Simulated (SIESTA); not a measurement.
System: PtS (space group P4_2/mmc).

Computed with SIESTA 5.4.2: DFT in numerical atomic orbitals with pseudopotentials, no spin polarisation; energies at scaled volumes of the given cell, shape and fractions fixed, counted from the fit's minimum, third-order Birch-Murnaghan fit. All runs: no spin polarisation.

- k mesh: 8×8×5
- occupations: Fermi–Dirac
- smearing width: 0.05 eV
- potentials: PseudoDojo 0.4 standard, converted to PSML, two zetas on semicore shells

Describe the result: the pressure against volume, with one curve for each functional. The cases: PBEsol; LDA.

The fitted equilibrium volumes, smallest first, are LDA 18.195, PBEsol 18.562 Å³/atom. The fitted bulk moduli, smallest first, are PBEsol 153.9, LDA 164.7 GPa. For PBEsol, the pressure falls from 9.98 GPa at volume 17.55 Å³/atom to −8.38 GPa at 19.79 Å³/atom, and changes sign near 18.57 Å³/atom. For LDA, the pressure falls from 6.56 GPa at volume 17.55 Å³/atom to −11.15 GPa at 19.79 Å³/atom, and changes sign near 18.20 Å³/atom.

PBEsol:
```csv
volume (Å³/atom),pressure (GPa)
17.55,9.98
17.93,5.89
18.30,2.26
18.67,-0.86
19.05,-3.70
19.42,-6.16
19.79,-8.38
```

LDA:
```csv
volume (Å³/atom),pressure (GPa)
17.55,6.56
17.93,2.56
18.30,-0.92
18.67,-3.98
19.05,-6.65
19.42,-9.00
19.79,-11.15
```

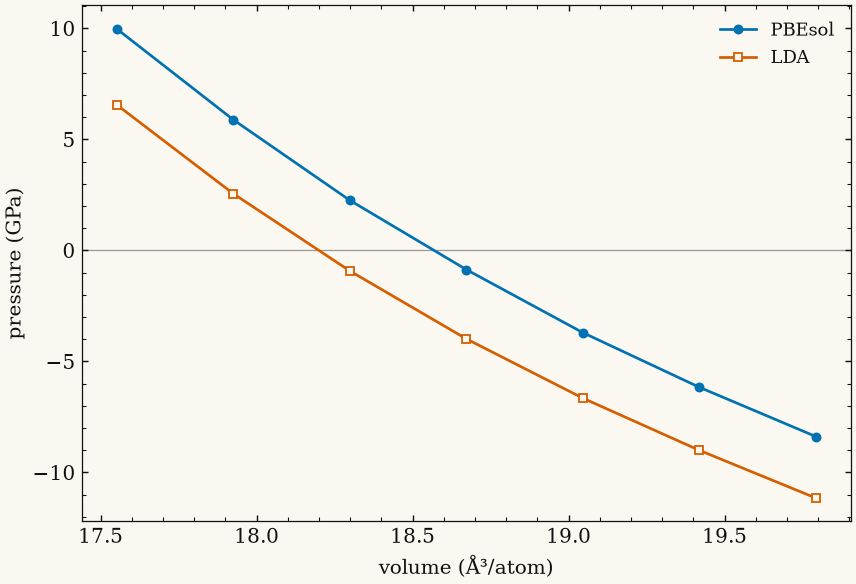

Limits of the calculation: mulliken charges of long orbitals; short basis over semicore shells; spin-orbit coupling left out, heavy elements; the atomic fractions, and in a volume scan the shape, are frozen while scaling, which makes layered, chain and framework solids too stiff.

Wall times with 4 atoms in the input: LDA single point (7 runs), 50 to 57 s each; PBEsol single point (7 runs), 55 to 65 s each; LDA equation of state, 6.3 min; PBEsol equation of state, 7.1 min. They ran on one thread of Arm Neoverse V1 or Intel Xeon Platinum 8488C (Sapphire Rapids). This isn't a like-for-like benchmark. The hosts were shared, so the times are rough.
